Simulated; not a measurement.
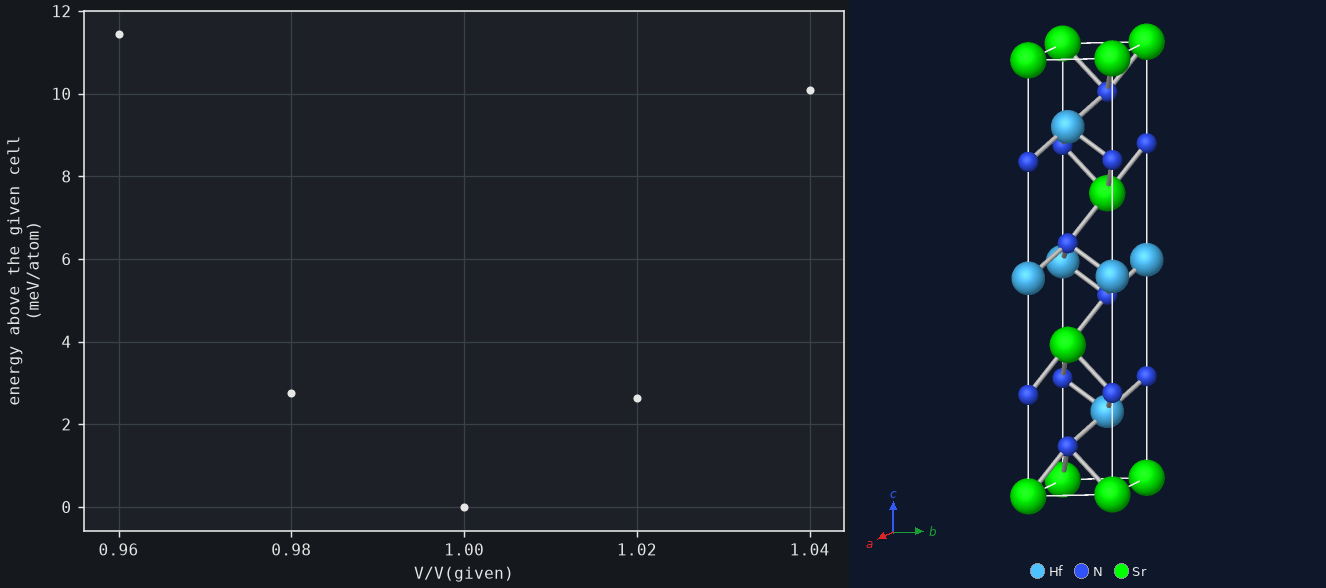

The picture above shows the energy above the given cell against V/V(given) for SrHfN₂, space group R-3m (No. 166). The conventional cell is drawn beside the plot.

Starting cell:
```cif
data_structure
_symmetry_space_group_name_H-M 'P 1'
_symmetry_Int_Tables_number 1
_cell_length_a 6.2753
_cell_length_b 6.2753
_cell_length_c 6.2753
_cell_angle_alpha 31.295
_cell_angle_beta 31.295
_cell_angle_gamma 31.295
_cell_volume 59.18
loop_
_atom_site_label
_atom_site_type_symbol
_atom_site_fract_x
_atom_site_fract_y
_atom_site_fract_z
_atom_site_occupancy
Hf1 Hf 0.50000 0.50000 0.50000 1
N1 N 0.23287 0.23287 0.23287 1
N2 N 0.76713 0.76713 0.76713 1
Sr1 Sr 0.00000 0.00000 0.00000 1
```

Computed with an electronic-structure code: plane-wave density functional theory, PAW datasets, Gaussian smearing 0.05 eV: equation of state, the given zero-pressure cell scaled in volume with shape and atoms relaxed (as far as symmetry leaves them free). Level: RPBE, no spin polarisation. The state reached is without moments.

- exact exchange fraction: 0
- fraction rule: fixed
- exchange screening: 0 1/Å
- wave cutoff: 420 eV
- k mesh: 8×8×8

V(given) is 14.79 Å³/atom.

From this curve and the settings, what does the calculation give for the pressure at the same points?

The pressure falls from 6.44 GPa at V/V(given) 0.96 to −5.24 GPa at 1.04, and changes sign near 1.00.

```
V/V(given)  pressure (GPa)
      0.96            6.44
      0.98            3.04
      1.00           -0.02
      1.02           -2.77
      1.04           -5.24
```

Caveats: a gap on the mesh alone may be smaller or close between its points; no spin-orbit coupling, which matters for these elements.

Timing: 5 of the runs behind this (RPBE fixed-volume relaxation; inputs of 4 atoms) took 9.5 to 11 s of wall time each (median 10 s), on 4 threads of Arm Neoverse V1. Launch command: `dft run input.yaml --threads 4 --pin off --max-ram 8192MiB --backend cpu --events-out ev --progress --plain --runs-dir out`. The hosts were shared with other jobs. The program was a development build.
